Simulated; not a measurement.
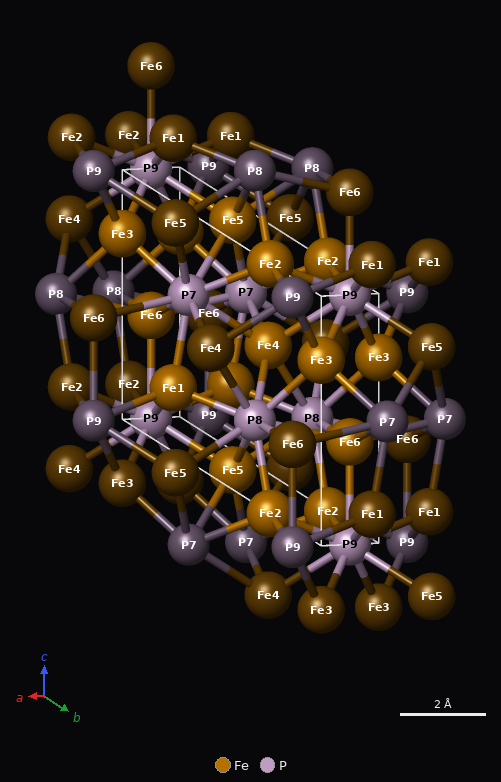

Figure 1. The structure as given in the input (ball-and-stick view of the reduced cell, seen at an oblique angle; neighbours outside the cell are drawn fainter; atoms are numbered from 1 in the order of the input).

# Two runs on Fe2P

System: Fe2P (9 atoms in the cell).
Method of the first run: DFT with PBE, PAW plane waves, no spin polarisation.

The structure derives from an entry of the Crystallography Open Database. Text and figures count atoms from 1; the logs count them from 0 in places.

Input, the first run:
```yaml
crystal:
  lattice:
    - [2.95175, 5.11258, 0.0]
    - [-2.95175, 5.11258, 0.0]
    - [0.0, 0.0, 3.452498]
  atoms:
    - { symbol: Fe, position: [0.256, 0.744, 0.0] }
    - { symbol: Fe, position: [0.744, 0.0, 0.0] }
    - { symbol: Fe, position: [0.0, 0.256, 0.0] }
    - { symbol: Fe, position: [0.589, 0.411, 0.5] }
    - { symbol: Fe, position: [0.411, 0.0, 0.5] }
    - { symbol: Fe, position: [0.0, 0.589, 0.5] }
    - { symbol: P, position: [0.33333, 0.33334, 0.0] }
    - { symbol: P, position: [0.66667, 0.66666, 0.0] }
    - { symbol: P, position: [0.0, 0.0, 0.5] }
  symmetry: { tolerance: 0.0003 }
kpoints:
  mp_grid: { grid: [4, 4, 5], shift: [0, 0, 0] }
magnetization:
  spin_polarized: false
scf:
  occupations: { method: fermi_dirac }
hamiltonian:
  pseudopotentials: { kind: paw }
  xc: pbe
basis:
  ecutwfc: 420
output:
  forces: true
  stress: true
  eigenvalues: true
```

Launched with:
```bash
dft run input.yaml --threads 1 --pin off --max-ram 2560MiB --backend cpu --events-out ev --progress --plain --runs-dir out
```

Hardware: 1 thread of Intel Xeon @ 2.90GHz (Ice Lake), 64 GiB of memory available, shared host.

Output, shortened to warnings, some set-up lines, iterations and results (the first run):
```
Warning: the atoms were moved onto the symmetric positions of the space group found under crystal.symmetry.tolerance 3.0e-4 (fractional; no operation is sought that the atoms, as they stand in a round, miss by more than twice it, and no atom is moved by as much as it), and the run uses the moved positions. Before a round's move an operation carried an atom to 5.90e-5 Å from where it should land, …
Basis set: ecut = 420 eV, 2039 PW (Γ), exchange–correlation on 80×80×48 points (8 copies of the dense FFT grid, shifted against one another)
Symmetry: 12 space group operations
k-points: 12 of 80 (time reversal used)
Initial density: superposition of atomic densities (neutral atoms: chi_scale 0, normalization atom), corrected by the library's trained network
[...]
SCF iter   1: F=—  HF=-29153.064582 eV  |F-HF|=—  |Δ(HF+E_count)|=         —  Δρ=6.58e-3  dr2=4.18e-2  ethr=1.77e-3  ⟨swp⟩=5.8  Hψ=2879  notcnv=0
SCF iter   2: F=—  HF=-29153.062528 eV  |F-HF|=—  |Δ(HF+E_count)|=   2.05e-3  Δρ=2.44e-3  dr2=6.28e-3  ethr=3.77e-5  ⟨swp⟩=1.5  Hψ=959  notcnv=0
SCF iter   3: F=—  HF=-29153.062327 eV  |F-HF|=—  |Δ(HF+E_count)|=   2.01e-4  Δρ=8.01e-4  dr2=7.39e-4  ethr=5.65e-6  ⟨swp⟩=1.0  Hψ=804  notcnv=0
SCF iter   4: F=—  HF=-29153.062309 eV  |F-HF|=—  |Δ(HF+E_count)|=   1.74e-5  Δρ=1.67e-4  dr2=2.85e-5  ethr=6.66e-7  ⟨swp⟩=1.2  Hψ=806  notcnv=0
SCF iter   5: F=—  HF=-29153.062369 eV  |F-HF|=—  |Δ(HF+E_count)|=   5.97e-5  Δρ=9.34e-5  dr2=5.93e-6  ethr=2.57e-8  ⟨swp⟩=2.1  Hψ=1168  notcnv=0
SCF iter   6: F=—  HF=-29153.062368 eV  |F-HF|=—  |Δ(HF+E_count)|=   1.06e-6  Δρ=2.89e-5  dr2=4.39e-7  ethr=5.35e-9  ⟨swp⟩=2.1  Hψ=1057  notcnv=0
SCF iter   7: F=—  HF=-29153.062368 eV  |F-HF|=—  |Δ(HF+E_count)|=   2.24e-8  Δρ=1.39e-5  dr2=1.58e-7  ethr=9.01e-11  ⟨swp⟩=4.7  Hψ=3133  notcnv=0
SCF iter   8: F=-29153.062368 eV  HF=-29153.062368 eV  |F-HF|=1.91e-8  |Δ(HF+E_count)|=   1.43e-8  Δρ=4.82e-6  dr2=2.26e-8  ethr=9.01e-11  ⟨swp⟩=4.6  Hψ=2976  notcnv=0
SCF 1 converged in 8 iterations: F = -29153.062368 eV  dr2 = 2.26e-8
SCF converged after 8 iterations
Free energy (F): -29153.062368 eV
Harris-Foulkes:  -29153.062368 eV  (|F-HF|=1.91e-8)
Internal energy: -29152.551714 eV  (E = F + TS)
E sigma→0 (E₀):  -29152.807041 eV
Entropy (-TS):   -0.510654 eV (-56.739 meV/atom)
Fermi energy:    16.953155 eV
--- Per-component energies (eV) ---
  E_band       = -1281.493836
  E_kinetic    = 2342.202395
  E_local      = -14425.753015  (includes V_loc(G=0)·N_el)
  E_nonlocal   = 1396.601510
  E_hartree    = 6157.892940
  E_xc         = -899.768512
  E_vxc        = -1104.216380  (∫ρ·V_xc dr)
  E_paw        = -9898.673150  (= ΣΔE_a)
  E_vpaw       = -1806.112702  (= ΣTr[D̂ρ^β])
  E_aug_tail   = 0.004848  (compensation charges beyond the density's cutoff)
  E_ewald      = -13825.058730
  E_smearing   = -0.510654  (= −TS)
  E_closure    = 0.000000  (closes the sum)
  Σ components = -29153.062368   (vs F -29153.062368, Δ=0.00e0)
--- Forces (eV/Å), atoms counted from 1 ---
  atom   1  Fe     0.06987743    -0.00000000     0.00000000
  atom   2  Fe    -0.03493871    -0.06051563     0.00000000
  atom   3  Fe    -0.03493871     0.06051563    -0.00000000
  atom   4  Fe     0.76453775    -0.00000000    -0.00000000
  atom   5  Fe    -0.38226888    -0.66210911     0.00000000
  atom   6  Fe    -0.38226888     0.66210911     0.00000000
  atom   7  P      0.00000000    -0.00000000    -0.00000000
  atom   8  P      0.00000000     0.00000000    -0.00000000
  atom   9  P     -0.00000000    -0.00000000     0.00000000
  max |Σ_I F_I| component: 2.68e-16 eV/Å
--- Stress (GPa, compression-positive) ---
      -21.019982       0.000000       0.000000
        0.000000     -21.019982      -0.000000
        0.000000      -0.000000      -9.043954
  P = ⅓ Tr σ = -17.0280 GPa (-170.280 kbar)
```

The input of the second run differs as follows (lines with − go, lines with + come):
```diff
+  convergence: { dr2_threshold: 1.0e-08 }
+  mixing: { algorithm: broyden, beta: 0.7 }
-  xc: pbe
+  xc: r2scan
```

What does this change do to the results?

The total energies belong to different methods, so their difference says nothing on which is more stable or more accurate. The pressure goes from −17.03 to −23.14 GPa. The largest force goes from 0.765 to 0.912 eV/Å. The functional changes from PBE to r2SCAN. The SCF takes 12 iterations against 8. On the same kind of shared host the second run took about 2.4 times as long.

Output, shortened to warnings, some set-up lines, iterations and results (the second run):
```
Warning: the atoms were moved onto the symmetric positions of the space group found under crystal.symmetry.tolerance 3.0e-4 (fractional; no operation is sought that the atoms, as they stand in a round, miss by more than twice it, and no atom is moved by as much as it), and the run uses the moved positions. Before a round's move an operation carried an atom to 5.90e-5 Å from where it should land, …
Warning: basis.ecutwfc = 420 eV is below the records' recommended 500 eV, and the density's cutoff is lower with it unless basis.ecutrho_ratio is high enough to keep the records' density cutoff: compare with a run at a higher cutoff
Warning: output.stress: scf.convergence.dr2_threshold = 1e-8 eV is looser than the 9e-10 eV advised for a printed stress (1e-10 eV for each atom of the cell: 9). What an SCF threshold leaves in a stress goes as its square root, and in the free energy as the threshold itself, and one threshold admits the most on a small cell: of the crystals measured, under no hybrid functional and no lock of the …
Basis set: ecut = 420 eV, 2039 PW (Γ), exchange–correlation on 160×160×96 points (64 copies of the dense FFT grid, shifted against one another)
Symmetry: 12 space group operations
k-points: 12 of 80 (time reversal used)
Initial density: superposition of atomic densities (neutral atoms: chi_scale 0, normalization atom), corrected by the library's trained network
[...]
SCF iter   1: F=—  HF=-29192.001150 eV  |F-HF|=—  |Δ(HF+E_count)|=         —  Δρ=1.38e-2  dr2=1.14e-1  dr2_τ=2.83e-1  ethr=1.77e-3  ⟨swp⟩=5.8  Hψ=2953  notcnv=0
SCF iter   2: F=—  HF=-29192.612673 eV  |F-HF|=—  |Δ(HF+E_count)|=   6.12e-1  Δρ=7.23e-2  dr2=6.08e0  dr2_τ=6.65e-2  ethr=1.03e-4  ⟨swp⟩=2.0  Hψ=1738  notcnv=0  defer=2  …
SCF iter   3: F=—  HF=-29192.451420 eV  |F-HF|=—  |Δ(HF+E_count)|=   1.61e-1  Δρ=2.32e-2  dr2=5.73e-1  dr2_τ=6.73e-3  ethr=1.03e-4  ⟨swp⟩=3.2  Hψ=1570  notcnv=0  defer=2  …
SCF iter   4: F=—  HF=-29192.439880 eV  |F-HF|=—  |Δ(HF+E_count)|=   1.15e-2  Δρ=5.25e-3  dr2=1.72e-2  dr2_τ=4.63e-4  ethr=1.03e-4  ⟨swp⟩=2.0  Hψ=1181  notcnv=0  defer=2  …
SCF iter   5: F=—  HF=-29192.438320 eV  |F-HF|=—  |Δ(HF+E_count)|=   1.56e-3  Δρ=2.31e-3  dr2=2.30e-3  dr2_τ=6.36e-5  ethr=1.55e-5  ⟨swp⟩=2.0  Hψ=1266  notcnv=0  defer=2  …
SCF iter   6: F=—  HF=-29192.439143 eV  |F-HF|=—  |Δ(HF+E_count)|=   8.23e-4  Δρ=9.43e-4  dr2=7.16e-4  dr2_τ=1.06e-5  ethr=2.07e-6  ⟨swp⟩=2.0  Hψ=1189  notcnv=0  defer=2  …
SCF iter   7: F=—  HF=-29192.439090 eV  |F-HF|=—  |Δ(HF+E_count)|=   5.38e-5  Δρ=2.75e-4  dr2=5.98e-5  dr2_τ=8.61e-7  ethr=6.45e-7  ⟨swp⟩=2.1  Hψ=947  notcnv=0  defer=2  …
SCF iter   8: F=—  HF=-29192.439105 eV  |F-HF|=—  |Δ(HF+E_count)|=   1.57e-5  Δρ=2.35e-4  dr2=4.45e-5  dr2_τ=6.90e-7  ethr=5.39e-8  ⟨swp⟩=2.6  Hψ=1599  notcnv=0  defer=2  …
SCF iter   9: F=—  HF=-29192.439114 eV  |F-HF|=—  |Δ(HF+E_count)|=   8.69e-6  Δρ=1.01e-4  dr2=9.21e-6  dr2_τ=1.04e-7  ethr=4.01e-8  ⟨swp⟩=1.0  Hψ=802  notcnv=0  defer=2  …
SCF iter  10: F=—  HF=-29192.439101 eV  |F-HF|=—  |Δ(HF+E_count)|=   1.25e-5  Δρ=3.29e-5  dr2=7.18e-7  dr2_τ=1.43e-8  ethr=8.30e-9  ⟨swp⟩=2.0  Hψ=1053  notcnv=0  defer=2  …
SCF iter  11: F=—  HF=-29192.439102 eV  |F-HF|=—  |Δ(HF+E_count)|=   8.65e-8  Δρ=2.05e-5  dr2=3.33e-7  dr2_τ=3.57e-9  ethr=6.47e-10  ⟨swp⟩=1.3  Hψ=808  notcnv=0  defer=2  …
SCF iter  12: F=-29192.439102 eV  HF=-29192.439102 eV  |F-HF|=4.42e-9  |Δ(HF+E_count)|=   4.25e-8  Δρ=2.51e-6  dr2=5.47e-9  dr2_τ=4.18e-11  ethr=9.01e-12  ⟨swp⟩=4.9  Hψ=3475  …
SCF 1 converged in 12 iterations: F = -29192.439102 eV  dr2 = 5.47e-9
SCF converged after 12 iterations
Stability not checked: this state was not tested for a lower state beside it, because the mixer in use, unlike msr1, does not test its closes by its own steps (another_mixer; see scf.mixing.algorithm and scf.lower_state_search)
Free energy (F): -29192.439102 eV
Harris-Foulkes:  -29192.439102 eV  (|F-HF|=4.42e-9)
Internal energy: -29192.029493 eV  (E = F + TS)
E sigma→0 (E₀):  -29192.234297 eV
Entropy (-TS):   -0.409608 eV (-45.512 meV/atom)
Fermi energy:    16.864984 eV
--- Per-component energies (eV) ---
  E_band       = -1411.521507
  E_kinetic    = 2343.129182
  E_local      = -14436.774447  (includes V_loc(G=0)·N_el)
  E_nonlocal   = 1406.143233
  E_hartree    = 6168.971782
  E_xc         = -862.218087
  E_vxc        = -1216.234062  (∫ρ·V_xc dr)
  E_paw        = -9984.217899  (= ΣΔE_a)
  E_vpaw       = -1928.088792  (= ΣTr[D̂ρ^β])
  E_aug_tail   = 0.004849  (compensation charges beyond the density's cutoff)
  E_vtau       = 82.344631  (kinetic-family band-sum trace: ∫τ·v_τ [+ j·A + Jᵃ·Aᵃ] dr)
  E_ewald      = -13825.058730
  E_core_change = -2.009376  (= ΣΔE_core)
  E_smearing   = -0.409608  (= −TS)
  E_closure    = -0.000000  (closes the sum)
  Σ components = -29192.439102   (vs F -29192.439102, Δ=0.00e0)
--- Forces (eV/Å), atoms counted from 1 ---
  atom   1  Fe    -0.06986097    -0.00000000     0.00000000
  atom   2  Fe     0.03493049     0.06050138     0.00000000
  atom   3  Fe     0.03493049    -0.06050138    -0.00000000
  atom   4  Fe     0.91156179    -0.00000000    -0.00000000
  atom   5  Fe    -0.45578089    -0.78943566     0.00000000
  atom   6  Fe    -0.45578089     0.78943566     0.00000000
  atom   7  P      0.00000000     0.00000000    -0.00000000
  atom   8  P      0.00000000     0.00000000    -0.00000000
  atom   9  P     -0.00000000    -0.00000000     0.00000000
  max |Σ_I F_I| component: 2.54e-17 eV/Å
--- Stress (GPa, compression-positive) ---
      -27.289160       0.000000       0.000000
       -0.000000     -27.289160      -0.000000
        0.000000      -0.000000     -14.850133
  P = ⅓ Tr σ = -23.1428 GPa (-231.428 kbar)
```

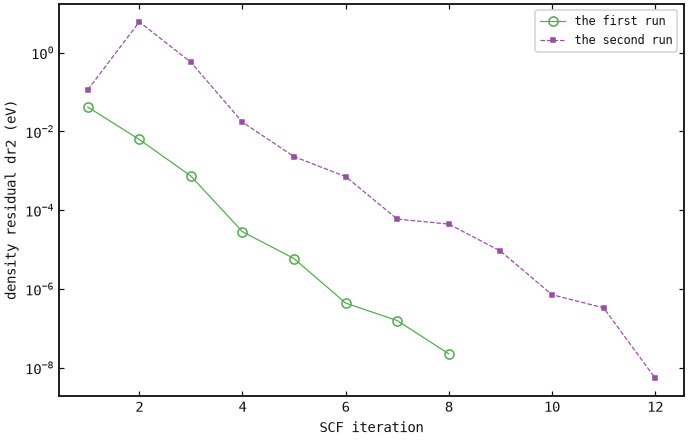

Figure 2. Convergence of the two runs: density residual dr2 against the SCF iteration. The first run takes 8 iterations in all, and the second run takes 12.

The two runs side by side:

| quantity | the first run | the second run |
| --- | --- | --- |
| outcome | converged | converged |
| free energy per atom (eV) | −3239.2292 | −3243.6043 |
| energy per atom, smearing taken to zero (eV) | −3239.2008 | −3243.5816 |
| pressure (GPa) | −17.03 | −23.14 |
| largest force (eV/Å) | 0.765 | 0.912 |
| SCF iterations | 8 | 12 |
| irreducible k-points | 12 | 12 |
| plane waves at Γ | 2039 | 2039 |
| wall time (shared host) | 6.9 s | 16 s |

For both runs: The run has no spin polarisation, so a magnetic state may lie lower. For the first run: Warnings: the structure was made exactly symmetric. For the second run: Warnings: the cutoff is below the recommended one; the SCF threshold is looser than advised for the printed stress; the structure was made exactly symmetric.
